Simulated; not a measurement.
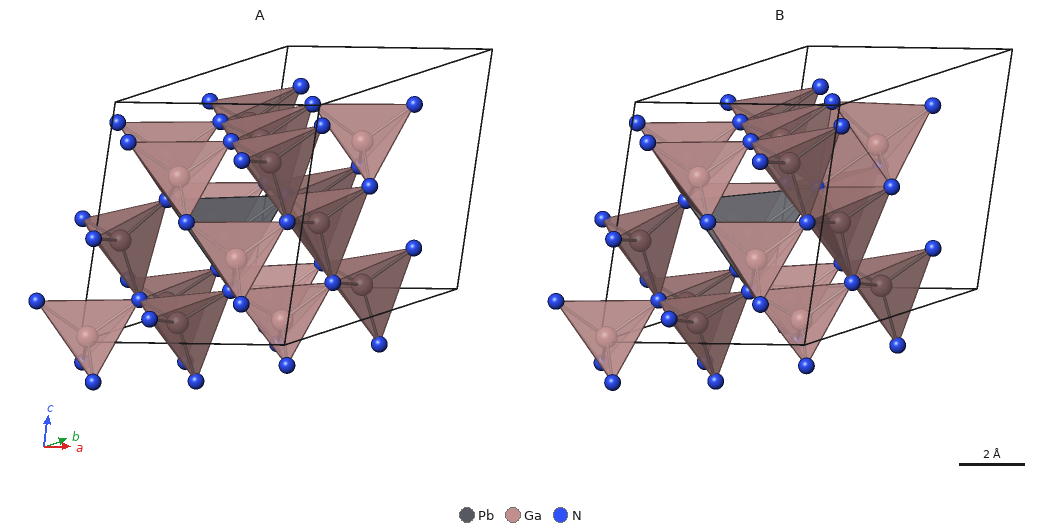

Two geometries of a defect cell of composition Ga$_{17}$PbN$_{18}$ (cell charge −1), drawn at one scale. One is the start of a relaxation, the other its converged end. Style: polyhedral. Shown: the cell of the calculation (origin shifted), from a free direction.

Computed with an electronic-structure code, DFT PBE, scalar-relativistic, plane waves, PAW. Set-up: plane-wave cutoff 420 eV; k-point mesh 2 × 2 × 2; occupations gaussian; smearing width 0.02 eV; mesh shifted by (0.5, 0.5, 0.5); no spin polarisation; atoms relaxed in a fixed cell; force threshold 0.03 eV/Å; at most 40 steps.

Q: Which of the two is the end point?

A: Structure B is the relaxed one. The atom that moves furthest is an N atom (0.44 Å along [1 1 1]). Largest moves by element: N 0.44 Å, Ga 0.18 Å, Pb 0.13 Å. The lattice vectors keep their values. Some distances before and after: Ga–N 2.911 → 2.291 Å, N–Pb 2.276 → 2.581 Å, Ga–N 1.984 → 2.105 Å, N–Pb 2.238 → 2.302 Å. New near contacts form: Ga–N (2.91 → 2.29 Å). Bond angles that change, for instance: Pb–N–Ga 101.1° → 89.1°, N–Ga–N 100.7° → 90.5°, Ga–N–Ga 107.6° → 99.1°. The energy falls by 0.364 eV per cell of the calculation in 7 geometry steps. Largest force component: 1.2 eV/Å at the start, 0.0077 eV/Å at the end. Cost: 53 s on 8 threads of Arm Neoverse V1, on a shared host, peak memory 1.2 GiB.

Limits of the set-up: the periodic images lie only 7.7 Å apart, so the values are limited by the cell's size; the cell is charged, on a uniform background, and energies carry no finite-size correction.
